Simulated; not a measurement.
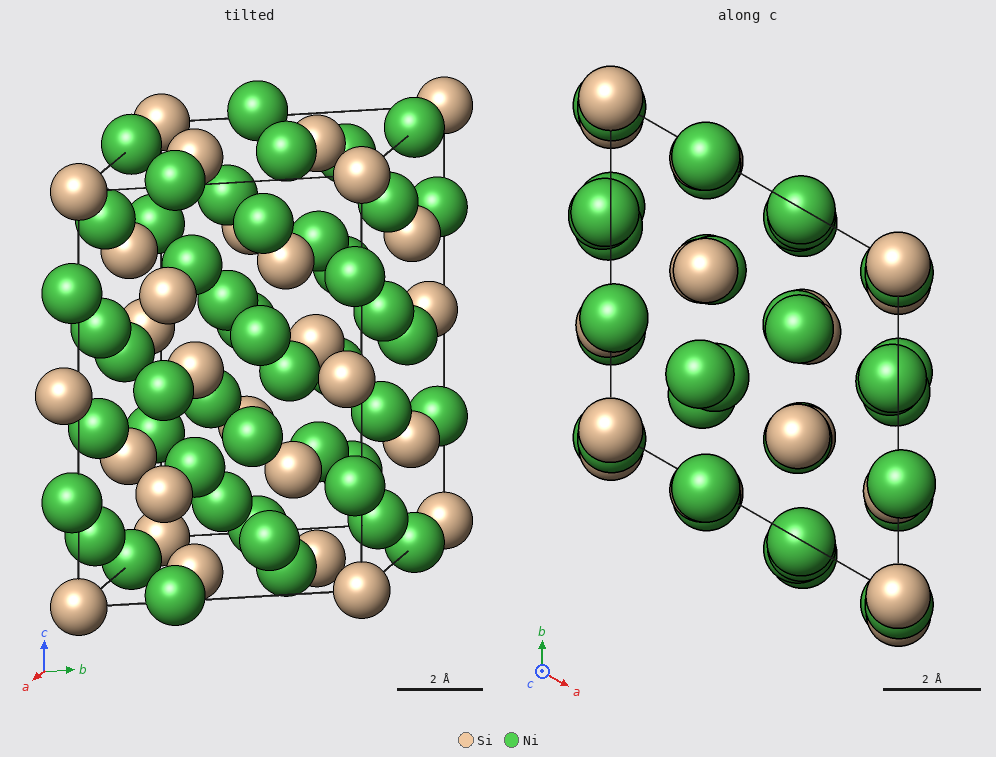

Spheres-only model, viewed slightly off an axis and along the c axis. The unit cell is drawn as a box. Cell: a = 6.887 Å, b = 6.887 Å, c = 10.147 Å, α = 90.00°, β = 90.00°, γ = 120.00°.

Give a description of the structure.

- The compound is SiNi$_{2}$.
- The atoms as placed leave only P1.
- It is a distorted form of a primitive hexagonal structure, space group P6_3/mmc (No. 194) within 0.60 Å: Ni₂In type.
- The cell has 36 atoms, namely 12 Si, 24 Ni.

The model was built from a structure as deposited in the Crystallography Open Database. Later steps of the study changed the cell or its atoms. The program was used for an electronic-structure calculation on it.

At this level of theory the cell isn't at rest (stretched, at -6 GPa and force components up to 1.3 eV/Å), so its distances can differ from those at equilibrium, the more so the softer the solid.

Time and hardware: the PBE single point behind this (36 atoms in its input) took 11 min on 4 threads of Arm Neoverse V1, with a peak memory of 6.9 GiB. The host was shared with other jobs. The program was a development build.
